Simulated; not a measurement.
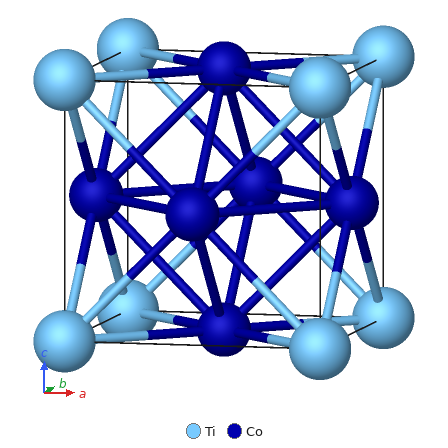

System: TiCo₃, space group Pm-3m (No. 221). The picture shows the conventional cell.

Input file:
```
crystal:
  lattice:
    - [3.517362541, 0.0, 0.0]
    - [0.0, 3.517362541, 0.0]
    - [0.0, 0.0, 3.517362541]
  atoms:
    - { symbol: Ti, position: [0.0, 0.0, 0.0] }
    - { symbol: Co, position: [0.0, 0.5, 0.5] }
    - { symbol: Co, position: [0.5, 0.0, 0.5] }
    - { symbol: Co, position: [0.5, 0.5, 0.0] }
basis:
  ecutwfc: 420
kpoints:
  mp_grid: { grid: [12, 12, 12] }
hamiltonian:
  xc: lda
scf:
  occupations: { method: fermi_dirac, width: 0.15 }
output:
  eigenvalues: true
phonons:
  method: dfpt
  eigenvectors: true
```

Launched with:
```bash
dft run input.yaml --threads 2 --pin off --max-ram 6144MiB --backend cpu --events-out ev --progress --plain --runs-dir out
```

Computed with an electronic-structure code: harmonic phonon frequencies at the zone centre with atoms at rest in the given cell, without the long-range term of polar modes, the three translations left out, imaginary frequencies are negative; plane waves with PAW datasets, Γ-centred k mesh. Level: LDA, no spin polarisation.

- wave cutoff: 420 eV
- k mesh: 12×12×12
- occupations: Fermi–Dirac
- smearing width: 0.15 eV
- volume relative to the relaxed cell: 1.02
- phonon method: linear response

Describe the result: the zone-centre optical phonon frequencies (the three acoustic modes are left out).

No frequency is imaginary, so the structure is stable to these displacements (zone-boundary modes weren't tested here). The highest mode lies at 284.7 cm⁻¹. The optical modes lie at 196.7 (×3), 221.3 (×3), 284.7 (×3) cm⁻¹.

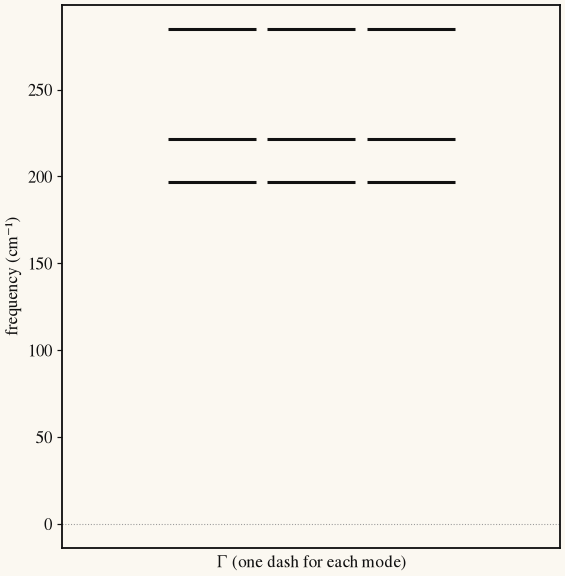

Note: metal sensitive to the k mesh; no spin polarisation, a magnetic state may lie lower.

Timing: the LDA phonon run behind this took 2.5 min of wall time on 2 threads of Arm Neoverse V1, with a peak memory of 2.1 GiB. The host was shared, so the time is rough. The program was a development build.
